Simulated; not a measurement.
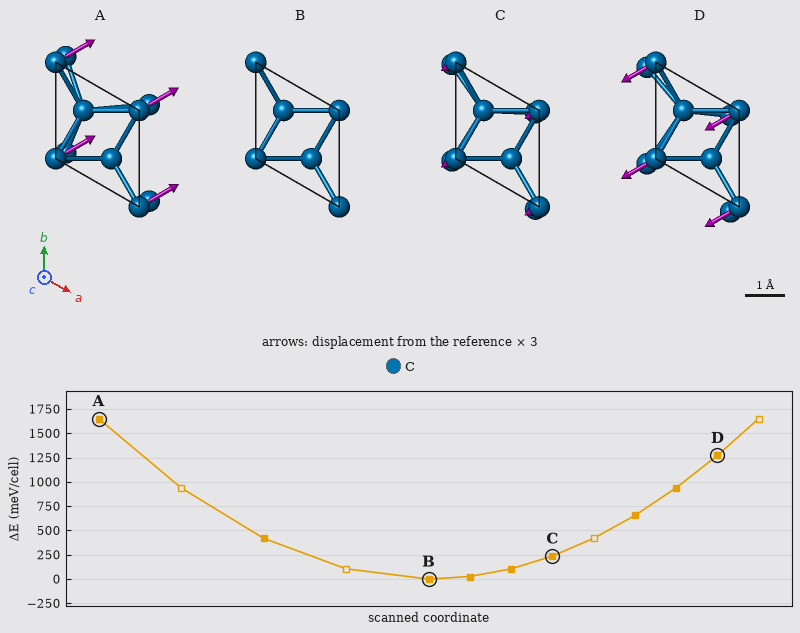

A scan of a crystal of C (P6_3/mmc) along one coordinate. Hollow markers are points alike by symmetry, not computed again. The picture is a ball-and-stick view of the cell of the calculation, seen along the c axis. Purple arrows: displacements from the reference.

Theory: DFT PBE, scalar-relativistic, plane waves, PAW. (plane-wave cutoff 420 eV; k-point mesh 12 × 12 × 4; occupations gaussian; smearing width 0.05 eV; no spin polarisation). Energies (free energies at the smearing named) are counted from the relaxed crystal.

> What is being scanned?

A C atom (one in each cell of 8 atoms) is moved towards the nearest copy of atom 1 (C) at 2.518 Å, all else fixed. In the frames the displacement is −0.30 Å (A), 0.00 Å (B), 0.1125 Å (C), 0.2625 Å (D). Of the computed points the lowest is at the displacement 0.00 Å, 0 meV/cell. A fit over the points gives a curvature at zero of about 37 eV/Å². The well is symmetric. At the highest point the shortest interatomic distance is 1.31 Å, against 1.54 Å in the reference. The distortion takes the space group from P6_3/mmc to P1.

Time and hardware: 9 of the runs behind this (PBE single point; inputs of 8 atoms) took 5 to 34 s of wall time each (median 26 s), on 2 threads of Intel Xeon at 2.5 GHz (Skylake/Cascade Lake). The hosts were shared with other jobs. The program was a development build.
